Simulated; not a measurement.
**Single-point calculation of GdScGe (part 1 of 2)**

- system: GdScGe (I4/mmm, 6 atoms in the cell)
- method: DFT PBE, scalar-relativistic, plane waves, PAW, spin-polarised

The structure derives from a Materials Project entry. Figures and captions count atoms from 1; the log counts them from 0 in places.

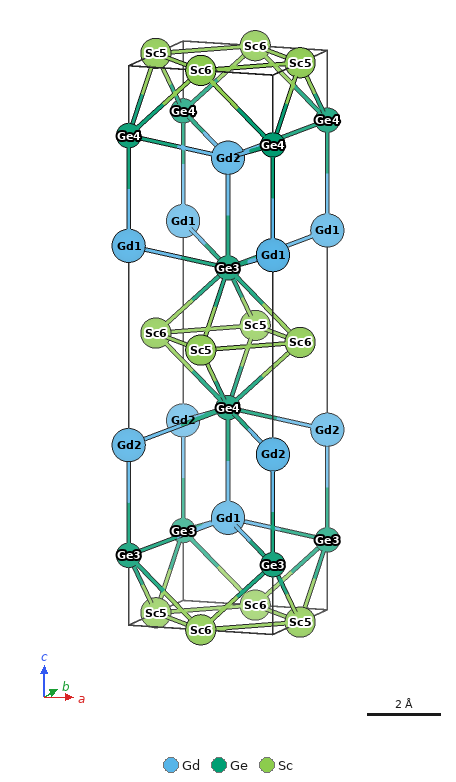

Fig. 1: The structure (ball-and-stick view of the cell 2 times as large as that of the calculation, set on its symmetry axes, seen slightly off an axis; atoms are numbered from 1 in the order of the input). An atom can appear more than once, as a periodic image.

## The input
```yaml
crystal:
  lattice:
    - [-2.13360717, 2.13360717, 7.8585521]
    - [2.13360717, -2.13360717, 7.8585521]
    - [2.13360717, 2.13360717, -7.8585521]
  atoms:
    - { symbol: Gd, position: [0.67811718, 0.67811718, 0.0], spin: 7.0 }
    - { symbol: Gd, position: [0.32188282, 0.32188282, 0.0], spin: 7.0 }
    - { symbol: Ge, position: [0.12484763, 0.12484763, 0.0] }
    - { symbol: Ge, position: [0.87515237, 0.87515237, 0.0] }
    - { symbol: Sc, position: [0.5, 0.0, 0.5] }
    - { symbol: Sc, position: [0.0, 0.5, 0.5] }
basis:
  ecutwfc: 420
kpoints:
  mp_grid: { grid: [6, 6, 6] }
hamiltonian:
  xc: pbe
scf:
  occupations: { method: gaussian, width: 0.1 }
  lower_state_search: "off"
output:
  forces: true
  stress: true
  eigenvalues: true
  populations: true
  hubbard: { sites: [{ species: Gd, l: f }] }
magnetization:
  spin_polarized: true
```

Machine: 8 threads of Arm Neoverse V1, 24 GiB of memory available, shared host.

Launched with:
```bash
dft run input.yaml --threads 8 --pin off --max-ram 14336MiB --backend cpu --events-out ev --progress --plain --runs-dir out
```

## The program's output
```
basis.fft_grid_basis auto: the FFT boxes are laid along the combinations [[1, 0, 1], [0, 1, 1], [0, 0, 1]] of the cell's own vectors, 4.267, 4.267 and 8.418 Å long. The dense box has 30×30×60 points. Along the cell's own vectors, as sized, it would have 60×60×60, 4.00 times as many. Of the 16 symmetry operations that the crystal satisfies within crystal.symmetry.tolerance (time reversal apart; of a slab, those that keep its plane) the dense box along the cell's own vectors carries 16, and the one as laid loses 12 of those. basis.fft_grid_basis: typed keeps the cell's own vectors: state it where this run's energies or levels are differenced outside the engine with another run's, or held beside a run that keeps those vectors.
Gd: projections on atomic orbitals take those of the free atom [Kr 4d10] 4f7 5s2 5p6 5d1 6s2, of charge +0.00 (hamiltonian.pseudopotentials.projection_atoms); the dataset's partial waves leave at most 2.5e-4 of an orbital's norm unspanned inside its sphere
Engine: dft, aarch64-unknown-linux-gnu
Pseudopotentials: kind: paw
Pseudopotential: Gd, paw, valence charge 18, recommended cutoff 420 eV (normal), Gd.paw
Pseudopotential: Ge, paw, valence charge 14, recommended cutoff 420 eV (normal), Ge.paw
Pseudopotential: Sc, paw, valence charge 11, recommended cutoff 420 eV (normal), Sc.paw
Functional definition: PBE
  parameter kappa = 0.804
  parameter beta = 0.06672455060314922
  exchange = pbe_x(kappa = kappa, mu = beta*pi^2/3)
  correlation = pbe_c(beta = beta)
Crystal: 6 atoms, lattice volume = 143.097 Å³
Basis set: ecut = 420 eV, 2779 PW (Γ), FFT grids on a1+a3, a2+a3, a3, exchange–correlation on 60×60×120 points (8 copies of the dense FFT grid, shifted against one another)
Bands: 60, of which v1, the nominal top of the filled ones, is band 43 counted from 1 (42 counted from 0)
Symmetry: 16 space group operations
Space group: I4/mmm (ITA 139), of the structure as read, at distance tolerance 5.2e-5 Å
Magnetic group: BNS 139.531 (UNI 1191), of the structure as read, at distance tolerance 5.2e-5 Å
k-points: 30 of 216
Non-local potential: Gd, projectors of the file, l = 0: 3, l = 1: 2, l = 2: 2, l = 3: 3
Non-local potential: Ge, projectors of the file, l = 0: 2, l = 1: 2, l = 2: 3, l = 3: 1
Non-local potential: Sc, projectors of the file, l = 0: 3, l = 1: 2, l = 2: 3, l = 3: 1
PAW form: soft (Blöchl's): semilocal exchange-correlation on the pseudo side does not see the compensation charge
PAW one-centre angular grid: Gd, 590 points (default); XC on 64 Gauss nodes
PAW one-centre angular grid: Ge, 590 points (default); XC on 64 Gauss nodes
PAW one-centre angular grid: Sc, 590 points (default); XC on 64 Gauss nodes
Initial density: superposition of atomic densities (chi_scale 0.1, normalization cell, long waves kept (reshape's long-wave potential 0.00 eV rms))
Starting moments: Σ|m| = 14 μB on 2 of 6 sites
Initial wavefunctions: pseudopotential atomic-orbital guess
Functional: x = pbe(κ = 0.804, μ = 0.2195149727645171), c = pbe(β = 0.06672455060314922)
SCF iter   1: F=—  HF=-31525.568529 eV  |F-HF|=—  |Δ(HF+E_count)|=         —  Δρ=1.92e-1 (↑1.69e-1 ↓1.92e-1)  dr2=9.01e0  dr2_m=4.22e1  M=15.259 μB ∫|m|=15.473 μB  β_m=1.00  ethr=3.10e-3  ⟨swp⟩=6.1  Hψ=13848  notcnv=0
preconditioner: auto → Kerker (q_TF=auto, 2.506 Å⁻¹)  [metal: Δε(μ)=0.004 eV  Ē_g=12.993 eV  σ=0.100 eV  W_gap=0.02  n_scr=42 (ndim 8)  ℏωp=25.2 eV  f_vac=0.000  D(μ)=7.45/eV (n_scr^D=62)]
spin=Collinear: Kerker preconditioning applied to the charge; magnetization (m = ρ↑ − ρ↓) channel mixes plain (no charge-response kernel on spin).
SCF iter   2: F=—  HF=-31517.982665 eV  |F-HF|=—  |Δ(HF+E_count)|=    7.59e0  Δρ=6.29e-2 (↑1.71e-2 ↓6.29e-2)  dr2=7.40e0  dr2_m=1.15e0  M=12.905 μB ∫|m|=13.185 μB  β_m=0.26  ethr=3.10e-3  ⟨swp⟩=2.6  Hψ=7485  notcnv=0  defer=245
Mixer restart at iter 2: flushing history
SCF iter   3: F=—  HF=-31524.615705 eV  |F-HF|=—  |Δ(HF+E_count)|=    6.63e0  Δρ=4.36e-2 (↑1.32e-2 ↓4.36e-2)  dr2=9.03e0  dr2_m=4.40e-1  M=15.050 μB ∫|m|=15.310 μB  β_m=0.50  ethr=3.10e-3  ⟨swp⟩=3.5  Hψ=9073  notcnv=0  defer=171
Mixer restart at iter 3: flushing history
SCF iter   4: F=—  HF=-31525.387123 eV  |F-HF|=—  |Δ(HF+E_count)|=   7.71e-1  Δρ=2.90e-2 (↑9.98e-3 ↓2.90e-2)  dr2=4.34e0  dr2_m=1.78e-1  M=15.240 μB ∫|m|=15.489 μB  β_m=0.99  ethr=3.10e-3  ⟨swp⟩=3.0  Hψ=5904  notcnv=0  defer=131
Mixer restart at iter 4: flushing history
SCF iter   5: F=—  HF=-31527.438543 eV  |F-HF|=—  |Δ(HF+E_count)|=    2.05e0  Δρ=8.73e-3 (↑8.73e-3 ↓8.51e-3)  dr2=9.65e-1  dr2_m=1.29e-3  M=15.361 μB ∫|m|=15.590 μB  β_m=1.00  ethr=3.10e-3  ⟨swp⟩=3.0  Hψ=6916  notcnv=0  defer=138
SCF iter   6: F=—  HF=-31529.035521 eV  |F-HF|=—  |Δ(HF+E_count)|=    1.60e0  Δρ=5.50e-3 (↑5.50e-3 ↓5.10e-3)  dr2=3.50e-1  dr2_m=1.04e-3  M=15.458 μB ∫|m|=15.693 μB  β_m=1.00  ethr=1.12e-3  ⟨swp⟩=2.0  Hψ=5711  notcnv=0  defer=161
SCF iter   7: F=—  HF=-31529.778906 eV  |F-HF|=—  |Δ(HF+E_count)|=   7.43e-1  Δρ=1.84e-3 (↑1.76e-3 ↓1.84e-3)  dr2=1.26e-2  dr2_m=1.51e-3  M=15.556 μB ∫|m|=15.799 μB  β_m=1.00  ethr=4.07e-4  ⟨swp⟩=2.8  Hψ=6825  notcnv=0  defer=199
SCF iter   8: F=—  HF=-31530.171701 eV  |F-HF|=—  |Δ(HF+E_count)|=   3.93e-1  Δρ=1.37e-3 (↑1.37e-3 ↓8.28e-4)  dr2=3.82e-3  dr2_m=6.08e-4  M=15.606 μB ∫|m|=15.863 μB  β_m=1.00  ethr=1.46e-5  ⟨swp⟩=2.0  Hψ=6930  notcnv=0  defer=204
SCF iter   9: F=—  HF=-31530.350960 eV  |F-HF|=—  |Δ(HF+E_count)|=   1.79e-1  Δρ=8.69e-4 (↑4.03e-4 ↓8.69e-4)  dr2=1.68e-3  dr2_m=1.61e-4  M=15.617 μB ∫|m|=15.878 μB  β_m=0.30  ethr=4.44e-6  ⟨swp⟩=2.0  Hψ=6351  notcnv=0  defer=204
SCF iter  10: F=—  HF=-31530.445381 eV  |F-HF|=—  |Δ(HF+E_count)|=   9.44e-2  Δρ=5.07e-4 (↑5.07e-4 ↓3.72e-4)  dr2=9.14e-4  dr2_m=2.09e-4  M=15.638 μB ∫|m|=15.902 μB  β_m=1.00  ethr=1.95e-6  ⟨swp⟩=2.0  Hψ=6256  notcnv=0  defer=204
SCF iter  11: F=—  HF=-31530.491322 eV  |F-HF|=—  |Δ(HF+E_count)|=   4.59e-2  Δρ=1.88e-4 (↑1.88e-4 ↓1.71e-4)  dr2=2.61e-5  dr2_m=3.19e-5  M=15.657 μB ∫|m|=15.925 μB  β_m=1.00  ethr=1.06e-6  ⟨swp⟩=2.0  Hψ=5822  notcnv=0  defer=204
SCF iter  12: F=—  HF=-31530.515289 eV  |F-HF|=—  |Δ(HF+E_count)|=   2.40e-2  Δρ=3.35e-4 (↑1.51e-4 ↓3.35e-4)  dr2=2.86e-4  dr2_m=3.50e-5  M=15.672 μB ∫|m|=15.944 μB  β_m=1.00  ethr=3.03e-8  ⟨swp⟩=2.7  Hψ=6193  notcnv=0  defer=204
SCF iter  13: F=—  HF=-31530.527153 eV  |F-HF|=—  |Δ(HF+E_count)|=   1.19e-2  Δρ=2.67e-4 (↑1.90e-4 ↓2.67e-4)  dr2=3.61e-4  dr2_m=1.01e-5  M=15.681 μB ∫|m|=15.956 μB  β_m=0.30  ethr=3.03e-8  ⟨swp⟩=2.0  Hψ=5861  notcnv=0  defer=209
Mixer restart at iter 13: flushing history
spin-set hold released at iteration 13 (settled: charge residual and site-moment steps within their bounds): the magnetisation degrees of freedom join the quasi-Newton model from the next iteration; the mixer history was flushed
SCF iter  14: F=—  HF=-31530.533419 eV  |F-HF|=—  |Δ(HF+E_count)|=   6.27e-3  Δρ=1.84e-4 (↑1.38e-4 ↓1.84e-4)  dr2=1.55e-4  dr2_m=8.47e-6  M=15.683 μB ∫|m|=15.959 μB  β_m=0.65  ethr=3.03e-8  ⟨swp⟩=2.0  Hψ=5831  notcnv=0  defer=214
SCF iter  15: F=—  HF=-31530.539846 eV  |F-HF|=—  |Δ(HF+E_count)|=   6.43e-3  Δρ=2.94e-4 (↑2.10e-4 ↓2.94e-4)  dr2=4.53e-4  dr2_m=1.05e-5  M=15.695 μB ∫|m|=15.973 μB  β_m=0.54  ethr=3.03e-8  ⟨swp⟩=3.2  Hψ=7486  notcnv=0  defer=220
SCF iter  16: F=—  HF=-31530.539756 eV  |F-HF|=—  |Δ(HF+E_count)|=   9.06e-5  Δρ=6.90e-5 (↑5.63e-5 ↓6.90e-5)  dr2=1.03e-5  dr2_m=3.44e-6  M=15.693 μB ∫|m|=15.970 μB  β_m=0.75  ethr=3.03e-8  ⟨swp⟩=2.4  Hψ=5924  notcnv=0  defer=231
SCF iter  17: F=—  HF=-31530.539741 eV  |F-HF|=—  |Δ(HF+E_count)|=   1.43e-5  Δρ=4.12e-5 (↑4.12e-5 ↓3.39e-5)  dr2=3.18e-6  dr2_m=1.39e-6  M=15.696 μB ∫|m|=15.973 μB  β_m=0.88  ethr=1.20e-8  ⟨swp⟩=2.0  Hψ=5084  notcnv=0  defer=241
SCF iter  18: F=—  HF=-31530.539744 eV  |F-HF|=—  |Δ(HF+E_count)|=   3.12e-6  Δρ=2.50e-5 (↑1.91e-5 ↓2.50e-5)  dr2=8.06e-7  dr2_m=5.07e-7  M=15.697 μB ∫|m|=15.975 μB  β_m=0.94  ethr=3.70e-9  ⟨swp⟩=2.0  Hψ=5835  notcnv=0  defer=241
SCF iter  19: F=—  HF=-31530.539746 eV  |F-HF|=—  |Δ(HF+E_count)|=   1.76e-6  Δρ=1.18e-5 (↑1.18e-5 ↓8.49e-6)  dr2=1.26e-7  dr2_m=1.15e-7  M=15.699 μB ∫|m|=15.977 μB  β_m=0.97  ethr=9.37e-10  ⟨swp⟩=2.1  Hψ=5965  notcnv=0  defer=241
SCF iter  20: F=—  HF=-31530.539747 eV  |F-HF|=—  |Δ(HF+E_count)|=   3.05e-7  Δρ=8.14e-6 (↑6.71e-6 ↓8.14e-6)  dr2=1.28e-7  dr2_m=4.15e-8  M=15.700 μB ∫|m|=15.978 μB  β_m=0.98  ethr=1.16e-10  ⟨swp⟩=13.6  Hψ=17670  notcnv=0
iter 21 met the thresholds in force, and the SCF goes on: an eigenvalue changes by 1.06 meV, over its tolerance of 0.50 meV (output.eigenvalues, Limitations)
SCF iter  21: F=-31530.539747 eV  HF=-31530.539747 eV  |F-HF|=6.05e-8  |Δ(HF+E_count)|=   1.18e-7  Δρ=2.81e-6 (↑2.63e-6 ↓2.81e-6)  dr2=3.56e-8  dr2_m=3.43e-9  M=15.701 μB ∫|m|=15.978 μB  β_m=0.91  ethr=1.16e-10  ⟨swp⟩=3.0  Hψ=12598  notcnv=0
SCF iter  22: F=-31530.539747 eV  HF=-31530.539747 eV  |F-HF|=1.00e-8  |Δ(HF+E_count)|=  2.84e-10  Δρ=1.34e-6 (↑1.34e-6 ↓6.86e-7)  dr2=1.28e-8  dr2_m=5.19e-10  M=15.701 μB ∫|m|=15.979 μB  ethr=4.13e-11  ⟨swp⟩=2.6  Hψ=12412  notcnv=0
SCF 1 converged in 22 iterations: F = -31530.539747 eV  dr2 = 1.28e-8
  greatest PAW one-centre occupation: 0.999 electrons in one spin orbital (limit 2), on the Gd atom at site 1 (counted from 0), in its partial waves of l = 0
```

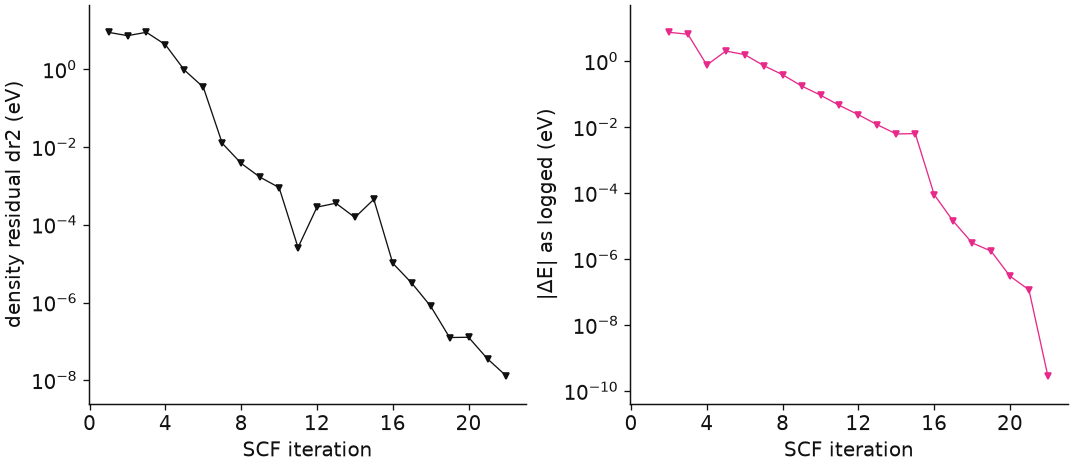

Fig. 2: Convergence of the self-consistent field: density residual dr2 and size of the energy change against the SCF iteration. The residual falls unevenly and jumps up by a factor of two or more 2 times on the way down.

Run time: the PBE single point behind this (6 atoms in its input) needed 15 s on 8 threads of Arm Neoverse V1. The machine was shared, and the program was a development build.
